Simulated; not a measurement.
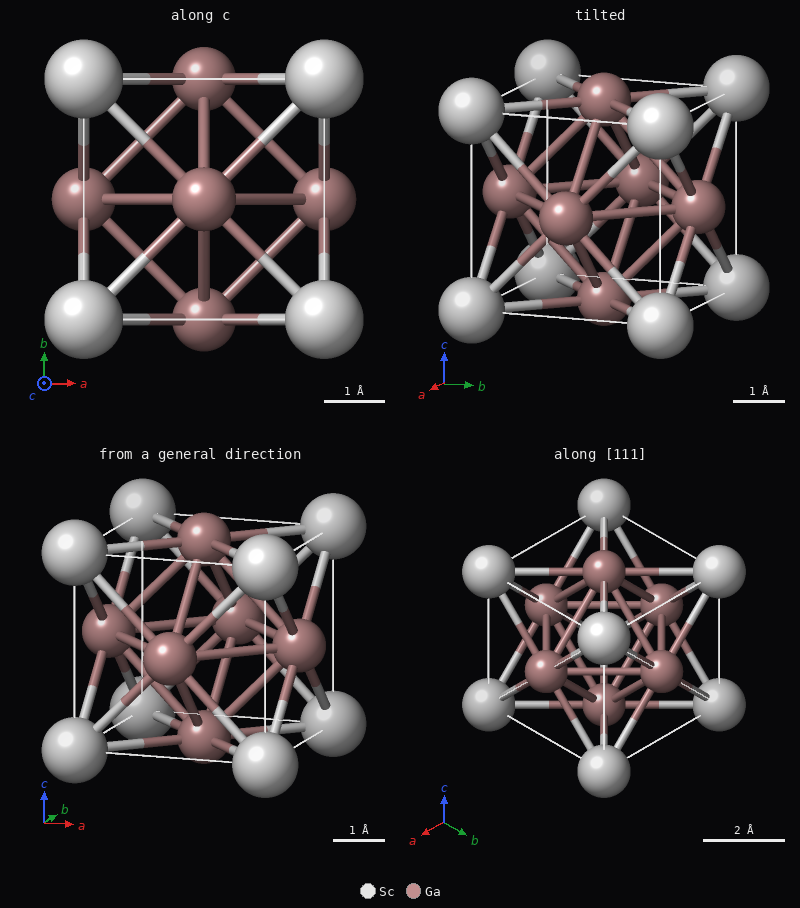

We look at a ball-and-stick model of the crystal along the c axis, slightly off an axis, from a general direction and along [111]. The edges of the conventional unit cell are marked.

Cell parameters: a = 4.036 Å, b = 4.036 Å, c = 4.036 Å, α = 90.00°, β = 90.00°, γ = 90.00°.

### Which compound is drawn?

ScGa$_{3}$. The cell holds 1 Sc, 3 Ga, counting shared atoms by their share.

### Which of the 230 space groups is it?

Pm-3m (No. 221), with Sc on 1a and Ga on 3c.

### Which prototype does it follow?

Cu₃Au (L1₂) type.

### What kind of network do the bonds form?

The bonds build a three-dimensional framework.

The cell started as a structure based on an entry of the Crystallography Open Database. The cell was then strained or its atoms displaced on purpose. A calculation with the program used it as input.

At this level of theory the cell isn't at rest (compressed, at 5 GPa), so its distances can differ from those at equilibrium, the more so the softer the solid.

Time and hardware: the PBE single point behind this (4 atoms in its input) needed 4.8 s of wall time on one thread of Intel Xeon Platinum 8375C (Ice Lake), with a peak memory of 0.44 GiB. The host was shared with other jobs. The program was a development build.
